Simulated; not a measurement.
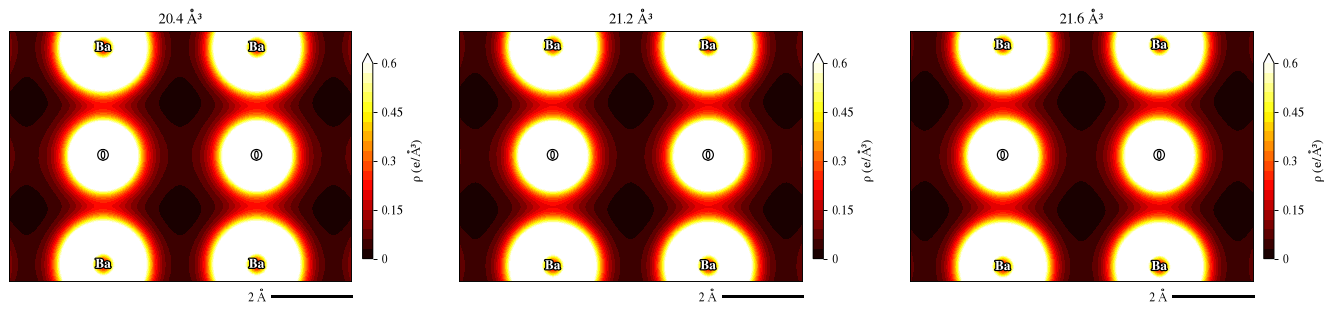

BaO. The valence electron density of cells scaled evenly to different volumes (given per atom above each panel), on the (011̄) plane of each (indices in the axes of the cell below), at one length scale and on one colour scale.

All numbers below come from Kohn-Sham DFT of a periodic cell, HSE06, built-in PAW.

In a PAW calculation such maps are meaningful between the atoms, not at the nuclei.

The largest cell:

```
CELL_PARAMETERS angstrom
0.00000 2.80394 2.80394
2.80394 0.00000 2.80394
2.80394 2.80394 0.00000
ATOMIC_POSITIONS crystal
Ba 0.00000 0.00000 0.00000
O 0.50000 0.50000 0.50000
```

| volume (Å³/atom) | Ba–O contact in the plane (Å) | ρ at its midpoint (e/Å³) | pressure (GPa) | gap on the mesh (eV) | 
| --- | --- | --- | --- | --- |
| 20.38 | 2.732 | 0.245 | 3.1 | 3.16 | 
| 20.80 | 2.750 | ? | ? | ? | 
| 21.21 | 2.768 | 0.228 | −0.2 | 3.31 | 
| 21.63 | 2.786 | 0.220 | −1.6 | 3.37 | 
| 22.04 | 2.804 | 0.212 | −2.8 | 3.43 | 

### Estimate the missing row, and compare with the calculation.

Over the known rows ln ρ falls by 2.01 per Å of Ba–O distance (a least-squares line), which gives 0.236 e/Å³ at 2.750 Å; the calculation gives 0.236 e/Å³. For the pressure, a straight line in volume between the neighbouring rows gives 1.4 GPa; the calculation gives 1.3. For the gap on the mesh, a straight line in volume between the neighbouring rows gives 3.24 eV; the calculation gives 3.24.

Wall-clock times with 2 atoms in the input: HSE06 single point (4 runs), 21 to 27 s each; HSE06 band structure, 48 s. They ran on one NVIDIA H100 GPU, with 2 threads of AMD EPYC 7R13 (Zen 3). This isn't a like-for-like benchmark. The hosts were shared, so the times are rough. The program was a development build.
